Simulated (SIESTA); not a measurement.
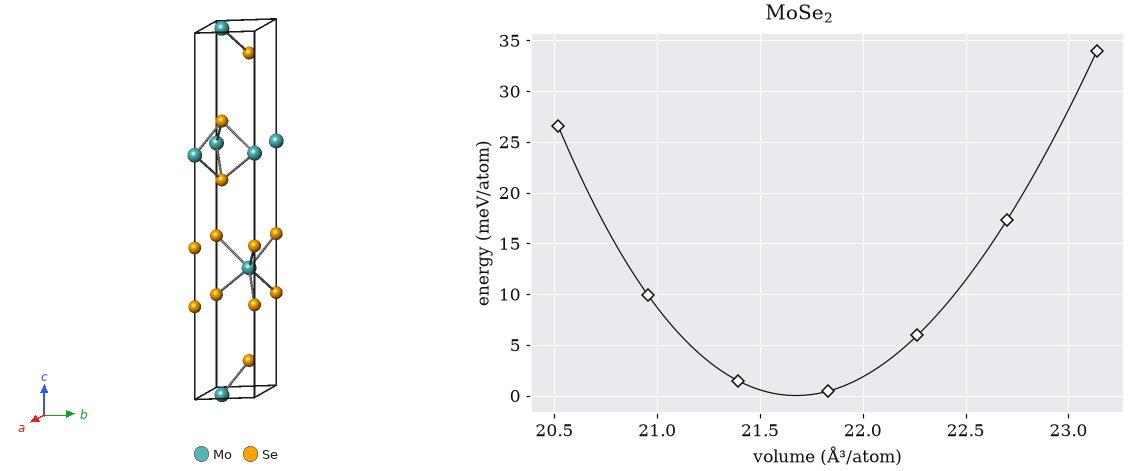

The plot gives the computed energy against volume for MoSe₂, space group R3m (No. 160). The conventional cell is drawn beside the plot.

Cell as given: a = 7.123 Å, b = 7.123 Å, c = 7.123 Å, α = 26.96°, β = 26.96°, γ = 26.96°; 3 atoms.

Computed with SIESTA 5.4.2: DFT in numerical atomic orbitals with pseudopotentials, no spin polarisation; energies at scaled volumes of the given cell, shape and fractions fixed, counted from the fit's minimum, third-order Birch-Murnaghan fit. Level: LDA.

- k mesh: 9×9×9
- occupations: Fermi–Dirac
- smearing width: 0.05 eV
- potentials: PseudoDojo 0.4 standard, converted to PSML, two zetas on semicore shells
- program settings: basis DZP, mesh cutoff 800 Ry

Question: How stiff is the solid, and where is its volume at rest?

Answer: A third-order Birch–Murnaghan fit gives V0 = 21.68 Å³/atom, B0 = 124 GPa and B′ = 4.6.

Limits of the calculation: mulliken charges of long orbitals; the atomic fractions, and in a volume scan the shape, are frozen while scaling, which makes layered, chain and framework solids too stiff.

The computed values:

```json
{"volume (Å³/atom)": "20.52", "energy (meV/atom)": "26.55"}
{"volume (Å³/atom)": "20.96", "energy (meV/atom)": "9.88"}
{"volume (Å³/atom)": "21.39", "energy (meV/atom)": "1.48"}
{"volume (Å³/atom)": "21.83", "energy (meV/atom)": "0.41"}
{"volume (Å³/atom)": "22.27", "energy (meV/atom)": "5.94"}
{"volume (Å³/atom)": "22.70", "energy (meV/atom)": "17.34"}
{"volume (Å³/atom)": "23.14", "energy (meV/atom)": "33.98"}
```

The LDA equation of state behind this (3 atoms in its input) took 43 min on one thread of Arm Neoverse V1. The host was shared with other jobs, which can slow a run.
